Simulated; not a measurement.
System: substitution (removed S, added P) in HfS₂.

The given structure:
```
CELL_PARAMETERS angstrom
3.60590 0.00000 0.00000
-1.80290 3.12280 0.00000
0.00000 0.00000 5.77040
ATOMIC_POSITIONS crystal
Hf 0.00000 0.00000 0.00000
S 0.66667 0.33333 0.74760
S 0.33333 0.66667 0.25240
```

Computed with an electronic-structure code: charge states of a point defect in a periodic supercell, each relaxed, energies over the elements' standard states with the Fermi level at the host's valence band top, point-charge and potential alignment terms added, no band filling term, levels over that top; plane waves with PAW datasets; energies extrapolated to zero smearing. Level: PBE with D3(BJ), allowed.

- host atoms in supercell: 48
- wave cutoff: 420 eV
- k mesh: 2×2×2
- occupations: Gaussian
- smearing width: 0.01 eV
- k shift: (0.5, 0.5, 0.5) (mesh steps)
- start displacement: 0 Å
- defect kind: substitution
- removed element: S
- added element: P
- defect place: (0.6667, 0.3333, 0.7476) (fraction of the host cell vector)
- host gap: 0.853 eV
- static dielectric xx yy zz: (42.15, 42.15, 6.47)

What does the calculation give for the formation energy of each charge state against the Fermi level?

The stable charge changes at 0.16 eV (0/−1) above the valence band top. Of the charges run, the lowest is 0 at the valence band top, −1 at mid-gap and −1 at the conduction band bottom, 0.85 eV higher. With the Fermi level at mid-gap the formation energy is 2.4 eV against the elements' standard states.

| charge | formation energy with the Fermi level at the valence band top (eV) |
| --- | --- |
| +1 | 2.76 |
| 0 | 2.64 |
| −1 | 2.80 |

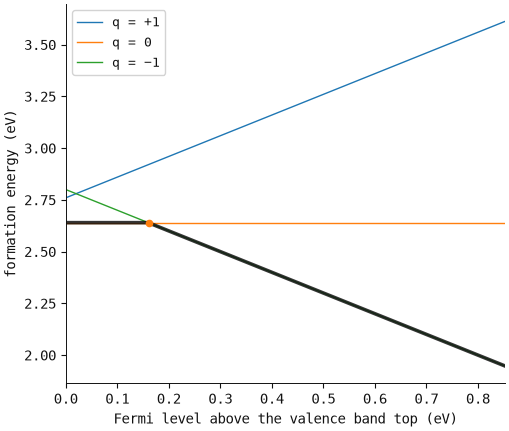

The thick line follows the lowest charge state; the axis spans the host's computed gap.

Limits of the calculation: a crossing between the sampled k points may be missed; bands overlap; charged cell in a neutralising background; coarse k mesh; narrow smearing for a metal; small supercell; starting moments lost; symmetry that the supercell leaves at the site kept.

Wall times with 48 atoms in the input, where recorded: PBE+D3(BJ) single point, 54 s on 4 threads of Arm Neoverse V2; PBE+D3(BJ) relaxation (2 runs), 2.5 to 3 min each on 4 threads of Intel Xeon 6975P-C (Granite Rapids). Launch command: `dft run input.yaml --threads 4 --pin off --max-ram 10240MiB --backend cpu --events-out ev --progress --plain --runs-dir out`. Each time covers all that its run computed. The machines were shared, and the program was a development build.
